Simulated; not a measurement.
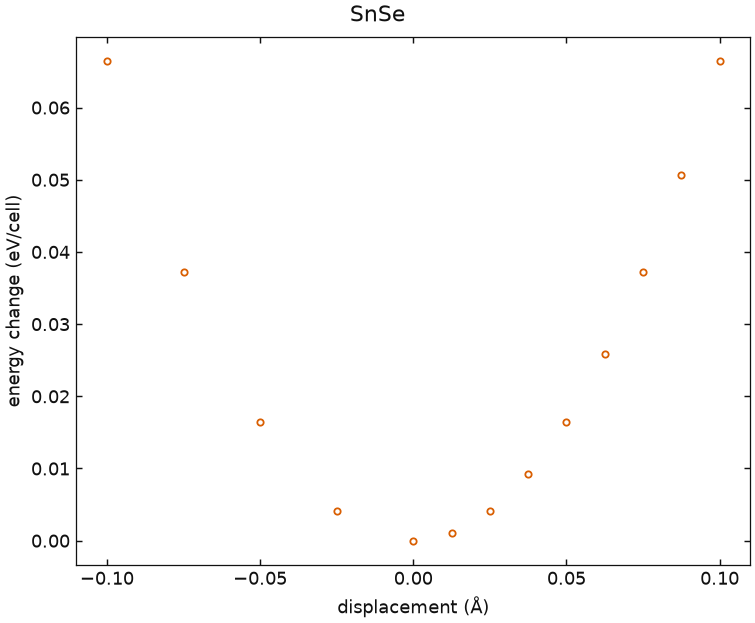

The figure shows the energy change against displacement for SnSe, space group P4/nmm (No. 129).

The given structure:
```xyz
4
Lattice="4.2853 0.0000 0.0000 0.0000 4.2853 0.0000 0.0000 0.0000 10.9907" Properties=species:S:1:pos:R:3 pbc="T T T"
Sn    2.1427    0.0000    4.0911
Sn    0.0000    2.1427    6.8996
Se    2.1427    0.0000    6.7707
Se    0.0000    2.1427    4.2200
```

Computed with an electronic-structure code: all atoms of one element of a crystal moved along a line, all else fixed, by plane-wave density functional theory with PAW datasets, free energies less that of the undisturbed cell, pressure positive in compression; scalar-relativistic. Level: LDA, no spin polarisation.

- wave cutoff: 420 eV
- k mesh: 6×6×4
- occupations: Gaussian
- smearing width: 0.05 eV
- k shift: (0, 0, 0) (mesh steps)
- start: as given
- moved element: Sn
- direction: (0, 0, 1) (Cartesian unit vector)

The points at displacement −0.075, −0.025, 0.05 and 0.1 follow from computed ones by symmetry.

From this curve and the settings, what does the calculation give for the force along the direction (sum over moved atoms), pressure and gap on the k mesh at the same points?

The force along the direction (sum over moved atoms) falls from 1.34 eV/Å at displacement −0.1000 Å to −1.34 eV/Å at 0.1000 Å, and changes sign near 0.000 Å. The pressure goes from −1.310 GPa at displacement −0.1000 Å to −1.310 GPa at 0.1000 Å, not monotonically, with a low of −1.406 GPa at 0.0000 Å. The gap on the k mesh stays open and runs from 1.361 eV at displacement −0.1000 Å to 1.361 eV at 0.1000 Å, with its largest value, 1.466 eV, at 0.0000 Å.

| displacement (Å) | force along the direction (sum over moved atoms) (eV/Å) | pressure (GPa) | gap on the k mesh (eV) |
| --- | --- | --- | --- |
| −0.1000 | 1.34 | −1.310 | 1.361 |
| −0.0750 | 1.00 | −1.352 | 1.424 |
| −0.0500 | 0.66 | −1.382 | 1.447 |
| −0.0250 | 0.33 | −1.400 | 1.461 |
| 0.0000 | 0.00 | −1.406 | 1.466 |
| 0.0125 | −0.16 | −1.404 | 1.465 |
| 0.0250 | −0.33 | −1.400 | 1.461 |
| 0.0375 | −0.49 | −1.393 | 1.456 |
| 0.0500 | −0.66 | −1.382 | 1.447 |
| 0.0625 | −0.83 | −1.369 | 1.437 |
| 0.0750 | −1.00 | −1.352 | 1.424 |
| 0.0875 | −1.17 | −1.333 | 1.402 |
| 0.1000 | −1.34 | −1.310 | 1.361 |

Caveats: reference crystal is not relaxed.

Time and hardware: 9 of the runs behind this (LDA single point; inputs of 4 atoms) took 10 to 25 s of wall time each (median 23 s), on one thread of AMD EPYC (Zen 3) or Intel Xeon Platinum 8488C (Sapphire Rapids). Launch command: `dft run input.yaml --threads 1 --pin off --max-ram 2560MiB --backend cpu --events-out ev --progress --plain --runs-dir out`. The hosts were shared with other jobs. The program was a development build.
